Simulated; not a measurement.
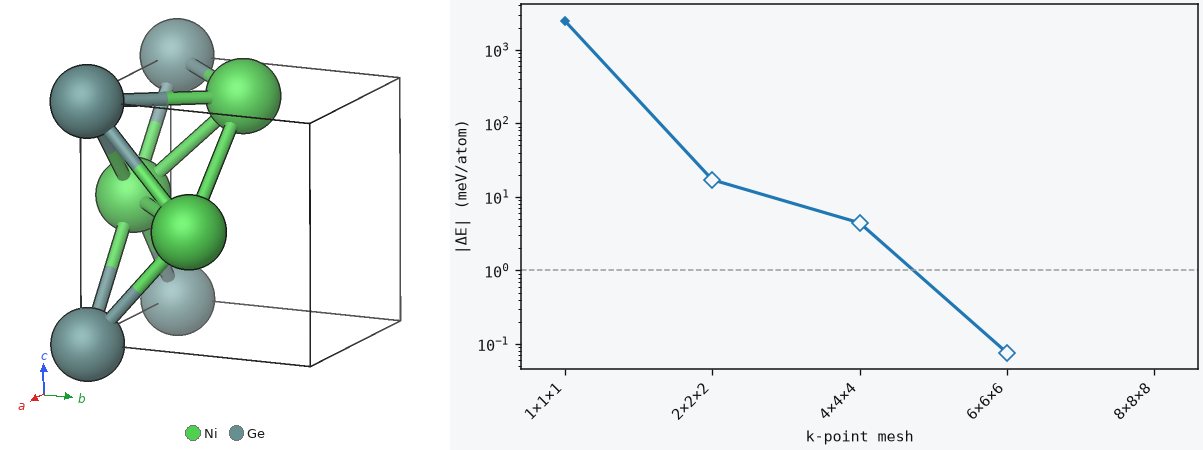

Beside the plot: the structure.

Scan of the k-point mesh.
System: Ni₃Ge (P1, 4 atoms in the cell).
Method: DFT PBE, scalar-relativistic, plane waves, PAW; cutoff 420 eV, Gaussian smearing of 0.1 eV, no spin polarisation.
ΔE is the free energy less its value at the densest setting, 8×8×8.
Dashed lines or grey bands mark the tolerance: 1 meV/atom.
On logarithmic panels, open markers lie below the reference value and filled ones above.
The atoms sit off their equilibrium sites.

### What is enough for the free energy to 1 meV/atom?

The free energy is within 1 meV/atom of the densest setting's value from 6×6×6 on. It is off by 2500 meV/atom at 1×1×1, 17 meV/atom at 2×2×2 and 4.4 meV/atom at 4×4×4. The system is metallic at this level, and the Fermi surface makes the k-point sum converge slowly and unevenly.

Timing: 5 timed runs behind this (PBE single point; inputs of 4 atoms) took 1.2 to 35 s of wall time each (median 5.6 s), on one thread of Intel Xeon Platinum 8259CL (Skylake/Cascade Lake). The hosts were shared, so the times are rough. The program was a development build.
